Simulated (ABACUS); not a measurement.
PbS: band-structure run

System: PbS (Fm-3m, 2 atoms in the cell).
Method: Kohn-Sham DFT of a periodic cell, PBE, SSSP 1.3 efficiency PBE (ABACUS 3.10.1).

The structure derives from an entry of the Crystallography Open Database.

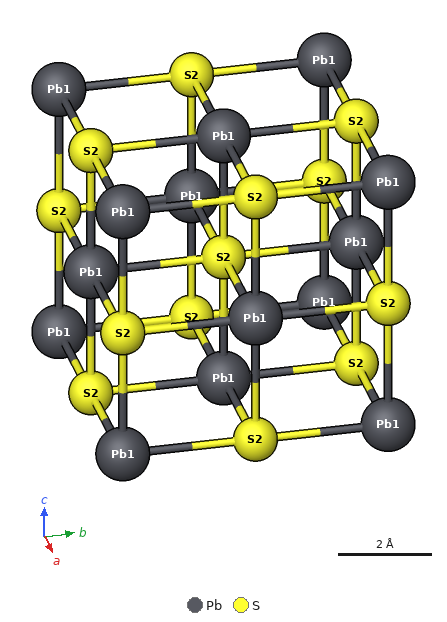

**Figure 1.** The structure as given in the input (ball-and-stick view of the cell 4 times as large as that of the calculation, set on its symmetry axes, seen at an oblique angle; atoms are numbered from 1 in the order of the input). Near neighbours in the crystal (not all of them lie inside the picture): Pb has 6 S at 2.97 Å; S has 6 Pb at 2.97 Å.

**The input**
```python
"""ABACUS run from a structure file: ASE reads it, the script writes STRU, KPT and INPUT."""
import re
import subprocess
import spglib
from ase import Atoms
from ase.io import read
from ase.units import Bohr

atoms = read("PbS.cif")
cell, frac, numbers = spglib.standardize_cell((atoms.cell[:], atoms.get_scaled_positions(), atoms.numbers), to_primitive=True, symprec=1e-4)
atoms = Atoms(numbers=numbers, cell=cell, scaled_positions=frac, pbc=True)  # the primitive cell
atoms = atoms[(-atoms.numbers).argsort(kind="stable")]  # ABACUS lists atoms element by element
pseudo = {'Pb': 'Pb.pbe-dn-kjpaw_psl.0.2.2.UPF', 'S': 's_pbe_v1.4.uspp.F.UPF'}
orbital = {}
magmoms = None
kmesh = [6, 6, 6]
params = {
    'suffix': 'PbS',
    'calculation': 'scf',
    'basis_type': 'pw',
    'pseudo_dir': './',
    'symmetry': 1,
    'dft_functional': 'pbe',
    'ecutwfc': 55,
    'pseudo_rcut': 10,
    'nspin': 1,
    'nbands': 20,
    'ks_solver': 'dav',
    'smearing_method': 'fd',
    'smearing_sigma': 0.00367493,
    'scf_thr': 1e-08,
    'scf_nmax': 100,
    'mixing_type': 'broyden',
    'mixing_beta': 0.7,
    'cal_force': 1,
    'cal_stress': 1,
    'ecutrho': 440,
    'out_chg': 1,
    'kpar': 4,
}

symbols = atoms.get_chemical_symbols()
elements = list(dict.fromkeys(symbols))
lines = ["ATOMIC_SPECIES"] + [f"{e} {atoms.get_masses()[symbols.index(e)]:.4f} {pseudo[e]}" for e in elements]
if orbital:
    lines += ["", "NUMERICAL_ORBITAL"] + [orbital[e] for e in elements]
lines += ["", "LATTICE_CONSTANT", f"{1 / Bohr:.10f}", "", "LATTICE_VECTORS"]
lines += [" ".join(f"{x:.10f}" for x in v) for v in atoms.cell]
lines += ["", "ATOMIC_POSITIONS", "Direct"]
for e in elements:
    lines += ["", e, "0.0", str(symbols.count(e))]
    for i, p in enumerate(atoms.get_scaled_positions(wrap=False)):
        if symbols[i] == e:
            mag = "" if magmoms is None else " mag " + " ".join(str(x) for x in (magmoms[i] if isinstance(magmoms[i], list) else [magmoms[i]]))
            lines.append(" ".join(f"{x:.10f}" for x in p) + " 1 1 1" + mag)
open("STRU", "w").write("\n".join(lines) + "\n")
open("KPT", "w").write("K_POINTS\n0\nGamma\n%d %d %d 0 0 0\n" % tuple(kmesh))
open("INPUT", "w").write("INPUT_PARAMETERS\n" + "".join(f"{k:<20s}{v}\n" for k, v in params.items()))

done = subprocess.run(['mpirun', '-np', '4', 'abacus'])
if done.returncode:
    raise SystemExit(done.returncode)
log = open("OUT.PbS/running_scf.log").read()
print("final energy (eV):", re.findall(r"FINAL_ETOT_IS (\S+)", log))
```

**File PbS.cif**
```
data_PbS
_cell_length_a 5.93150000
_cell_length_b 5.93150000
_cell_length_c 5.93150000
_cell_angle_alpha 90.00000000
_cell_angle_beta 90.00000000
_cell_angle_gamma 90.00000000
_space_group_name_H-M_alt 'Fm-3m'
_space_group_name_Hall '-F 4 2 3'
_space_group_IT_number 225
loop_
_space_group_symop_operation_xyz
'x,y,z'
'-x,-y,-z'
'-y,x,z'
'y,-x,-z'
'-x,-y,z'
'x,y,-z'
'y,-x,z'
'-y,x,-z'
'x,-y,-z'
'-x,y,z'
'-y,-x,-z'
'y,x,z'
'-x,y,-z'
'x,-y,z'
'y,x,-z'
'-y,-x,z'
'z,x,y'
'-z,-x,-y'
'z,-y,x'
'-z,y,-x'
'z,-x,-y'
'-z,x,y'
'z,y,-x'
'-z,-y,x'
'-z,x,-y'
'z,-x,y'
'-z,-y,-x'
'z,y,x'
'-z,-x,y'
'z,x,-y'
'-z,y,x'
'z,-y,-x'
'y,z,x'
'-y,-z,-x'
'x,z,-y'
'-x,-z,y'
'-y,z,-x'
'y,-z,x'
'-x,z,y'
'x,-z,-y'
'-y,-z,x'
'y,z,-x'
'-x,-z,-y'
'x,z,y'
'y,-z,-x'
'-y,z,x'
'x,-z,y'
'-x,z,-y'
'x,y+1/2,z+1/2'
'-x,-y+1/2,-z+1/2'
'-y,x+1/2,z+1/2'
'y,-x+1/2,-z+1/2'
'-x,-y+1/2,z+1/2'
'x,y+1/2,-z+1/2'
'y,-x+1/2,z+1/2'
'-y,x+1/2,-z+1/2'
'x,-y+1/2,-z+1/2'
'-x,y+1/2,z+1/2'
'-y,-x+1/2,-z+1/2'
'y,x+1/2,z+1/2'
'-x,y+1/2,-z+1/2'
'x,-y+1/2,z+1/2'
'y,x+1/2,-z+1/2'
'-y,-x+1/2,z+1/2'
'z,x+1/2,y+1/2'
'-z,-x+1/2,-y+1/2'
'z,-y+1/2,x+1/2'
'-z,y+1/2,-x+1/2'
'z,-x+1/2,-y+1/2'
'-z,x+1/2,y+1/2'
'z,y+1/2,-x+1/2'
'-z,-y+1/2,x+1/2'
'-z,x+1/2,-y+1/2'
'z,-x+1/2,y+1/2'
'-z,-y+1/2,-x+1/2'
'z,y+1/2,x+1/2'
'-z,-x+1/2,y+1/2'
'z,x+1/2,-y+1/2'
'-z,y+1/2,x+1/2'
'z,-y+1/2,-x+1/2'
'y,z+1/2,x+1/2'
'-y,-z+1/2,-x+1/2'
'x,z+1/2,-y+1/2'
'-x,-z+1/2,y+1/2'
'-y,z+1/2,-x+1/2'
'y,-z+1/2,x+1/2'
'-x,z+1/2,y+1/2'
'x,-z+1/2,-y+1/2'
'-y,-z+1/2,x+1/2'
'y,z+1/2,-x+1/2'
'-x,-z+1/2,-y+1/2'
'x,z+1/2,y+1/2'
'y,-z+1/2,-x+1/2'
'-y,z+1/2,x+1/2'
'x,-z+1/2,y+1/2'
'-x,z+1/2,-y+1/2'
'x+1/2,y,z+1/2'
'-x+1/2,-y,-z+1/2'
'-y+1/2,x,z+1/2'
'y+1/2,-x,-z+1/2'
'-x+1/2,-y,z+1/2'
'x+1/2,y,-z+1/2'
'y+1/2,-x,z+1/2'
'-y+1/2,x,-z+1/2'
'x+1/2,-y,-z+1/2'
'-x+1/2,y,z+1/2'
'-y+1/2,-x,-z+1/2'
'y+1/2,x,z+1/2'
'-x+1/2,y,-z+1/2'
'x+1/2,-y,z+1/2'
'y+1/2,x,-z+1/2'
'-y+1/2,-x,z+1/2'
'z+1/2,x,y+1/2'
'-z+1/2,-x,-y+1/2'
'z+1/2,-y,x+1/2'
'-z+1/2,y,-x+1/2'
'z+1/2,-x,-y+1/2'
'-z+1/2,x,y+1/2'
'z+1/2,y,-x+1/2'
'-z+1/2,-y,x+1/2'
'-z+1/2,x,-y+1/2'
'z+1/2,-x,y+1/2'
'-z+1/2,-y,-x+1/2'
'z+1/2,y,x+1/2'
'-z+1/2,-x,y+1/2'
'z+1/2,x,-y+1/2'
'-z+1/2,y,x+1/2'
'z+1/2,-y,-x+1/2'
'y+1/2,z,x+1/2'
'-y+1/2,-z,-x+1/2'
'x+1/2,z,-y+1/2'
'-x+1/2,-z,y+1/2'
'-y+1/2,z,-x+1/2'
'y+1/2,-z,x+1/2'
'-x+1/2,z,y+1/2'
'x+1/2,-z,-y+1/2'
'-y+1/2,-z,x+1/2'
'y+1/2,z,-x+1/2'
'-x+1/2,-z,-y+1/2'
'x+1/2,z,y+1/2'
'y+1/2,-z,-x+1/2'
'-y+1/2,z,x+1/2'
'x+1/2,-z,y+1/2'
'-x+1/2,z,-y+1/2'
'x+1/2,y+1/2,z'
'-x+1/2,-y+1/2,-z'
'-y+1/2,x+1/2,z'
'y+1/2,-x+1/2,-z'
'-x+1/2,-y+1/2,z'
'x+1/2,y+1/2,-z'
'y+1/2,-x+1/2,z'
'-y+1/2,x+1/2,-z'
'x+1/2,-y+1/2,-z'
'-x+1/2,y+1/2,z'
'-y+1/2,-x+1/2,-z'
'y+1/2,x+1/2,z'
'-x+1/2,y+1/2,-z'
'x+1/2,-y+1/2,z'
'y+1/2,x+1/2,-z'
'-y+1/2,-x+1/2,z'
'z+1/2,x+1/2,y'
'-z+1/2,-x+1/2,-y'
'z+1/2,-y+1/2,x'
'-z+1/2,y+1/2,-x'
'z+1/2,-x+1/2,-y'
'-z+1/2,x+1/2,y'
'z+1/2,y+1/2,-x'
'-z+1/2,-y+1/2,x'
'-z+1/2,x+1/2,-y'
'z+1/2,-x+1/2,y'
'-z+1/2,-y+1/2,-x'
'z+1/2,y+1/2,x'
'-z+1/2,-x+1/2,y'
'z+1/2,x+1/2,-y'
'-z+1/2,y+1/2,x'
'z+1/2,-y+1/2,-x'
'y+1/2,z+1/2,x'
'-y+1/2,-z+1/2,-x'
'x+1/2,z+1/2,-y'
'-x+1/2,-z+1/2,y'
'-y+1/2,z+1/2,-x'
'y+1/2,-z+1/2,x'
'-x+1/2,z+1/2,y'
'x+1/2,-z+1/2,-y'
'-y+1/2,-z+1/2,x'
'y+1/2,z+1/2,-x'
'-x+1/2,-z+1/2,-y'
'x+1/2,z+1/2,y'
'y+1/2,-z+1/2,-x'
'-y+1/2,z+1/2,x'
'x+1/2,-z+1/2,y'
'-x+1/2,z+1/2,-y'
loop_
_atom_site_label
_atom_site_type_symbol
_atom_site_symmetry_multiplicity
_atom_site_Wyckoff_symbol
_atom_site_fract_x
_atom_site_fract_y
_atom_site_fract_z
_atom_site_occupancy
Pb1 Pb 4 a 0.0000000000 0.0000000000 0.0000000000 1
S1 S 4 b 0.5000000000 0.0000000000 0.0000000000 1
```

**File INPUT**
```
INPUT_PARAMETERS
suffix              PbS
calculation         scf
basis_type          pw
pseudo_dir          ./
symmetry            1
dft_functional      pbe
ecutwfc             55
pseudo_rcut         10
nspin               1
nbands              20
ks_solver           dav
smearing_method     fd
smearing_sigma      0.00367493
scf_thr             1e-08
scf_nmax            100
mixing_type         broyden
mixing_beta         0.7
cal_force           1
cal_stress          1
ecutrho             440
out_chg             1
kpar                4
```

**File STRU**
```
ATOMIC_SPECIES
Pb 207.2000 Pb.pbe-dn-kjpaw_psl.0.2.2.UPF
S 32.0600 s_pbe_v1.4.uspp.F.UPF

LATTICE_CONSTANT
1.8897261258

LATTICE_VECTORS
0.0000000000 2.9657500000 2.9657500000
2.9657500000 0.0000000000 2.9657500000
2.9657500000 2.9657500000 0.0000000000

ATOMIC_POSITIONS
Direct

Pb
0.0
1
0.0000000000 0.0000000000 -0.0000000000 1 1 1

S
0.0
1
0.5000000000 0.5000000000 0.5000000000 1 1 1
```

**File KPT**
```
K_POINTS
0
Gamma
6 6 6 0 0 0
```

Run on 4 threads of Intel Xeon (Granite Rapids), 16 GiB of memory available, shared host.

Launched with:
```bash
OMP_NUM_THREADS=1 python run_abacus.py > log
```

**The program's output**
```
ABACUS v3.10.1

               Atomic-orbital Based Ab-initio Computation at UStc

 ------------------------------------------------------------------------------------

 READING GENERAL INFORMATION
                           global_out_dir = OUT.PbS/
                           global_in_card = INPUT
                               pseudo_dir = ./
                              orbital_dir =
                                    DSIZE = 4
                                    GSIZE = 1

 READING UNITCELL INFORMATION
                                    ntype = 2
                  lattice constant (Bohr) = 1.88973
              lattice constant (Angstrom) = 1

 READING ATOM TYPE 1
                               atom label = Pb
                      L=0, number of zeta = 1
                      L=1, number of zeta = 1
                      L=2, number of zeta = 1
             number of atom for this type = 1

 READING ATOM TYPE 2
                               atom label = S
                      L=0, number of zeta = 1
                      L=1, number of zeta = 1
                      L=2, number of zeta = 1
             number of atom for this type = 1

                        TOTAL ATOM NUMBER = 2
DIRECT COORDINATES
    atom                   x                   y                   z     mag                  vx                  vy                  vz
taud_Pb1            0.0000000000        0.0000000000        0.0000000000  0.0000        0.0000000000        0.0000000000        0.0000000000
taud_S1            0.5000000000        0.5000000000        0.5000000000  0.0000        0.0000000000        0.0000000000        0.0000000000

                          Volume (Bohr^3) = 352.071
                             Volume (A^3) = 52.1715

 Lattice vectors: (Cartesian coordinate: in unit of a_0)
                   +0            +2.96575            +2.96575
             +2.96575                  +0            +2.96575
             +2.96575            +2.96575                  +0
 Reciprocal vectors: (Cartesian coordinate: in unit of 2 pi/a_0)
            -0.168591           +0.168591           +0.168591
            +0.168591           -0.168591           +0.168591
            +0.168591           +0.168591           -0.168591
 The esolver type has been set to : ksdft_pw

 !!!!!!!!!!!!!!!!!!!!!!!!!!!!!!!!!!!!!!!!!!!!!!!!!!!!!!!!!
                         NOTICE
 !!!!!!!!!!!!!!!!!!!!!!!!!!!!!!!!!!!!!!!!!!!!!!!!!!!!!!!!!

 PAW POTENTIAL IS NOT SUPPORTED
 CHECK IN FILE : OUT.PbS/warning.log

 !!!!!!!!!!!!!!!!!!!!!!!!!!!!!!!!!!!!!!!!!!!!!!!!!!!!!!!!!
                         NOTICE
 !!!!!!!!!!!!!!!!!!!!!!!!!!!!!!!!!!!!!!!!!!!!!!!!!!!!!!!!!
 Check in file : OUT.PbS/warning.log
```

**File warning.log**
```
Pseudopot_upf::read_pseudo_upf201_header  warning : PAW POTENTIAL IS NOT SUPPORTED
```

**What the run reported**

- outcome: refused by the program
- space group (tolerance 0.01 Å): Fm-3m (225)
- electrons treated: 20

**Diagnosis**

The program refused the input: “PAW POTENTIAL IS NOT SUPPORTED”

The PBE band structure behind this (2 atoms in its input) lasted 0.69 s of wall time on 4 MPI ranks of Intel Xeon 6975P-C (Granite Rapids). The machine was shared, so the time is rough.
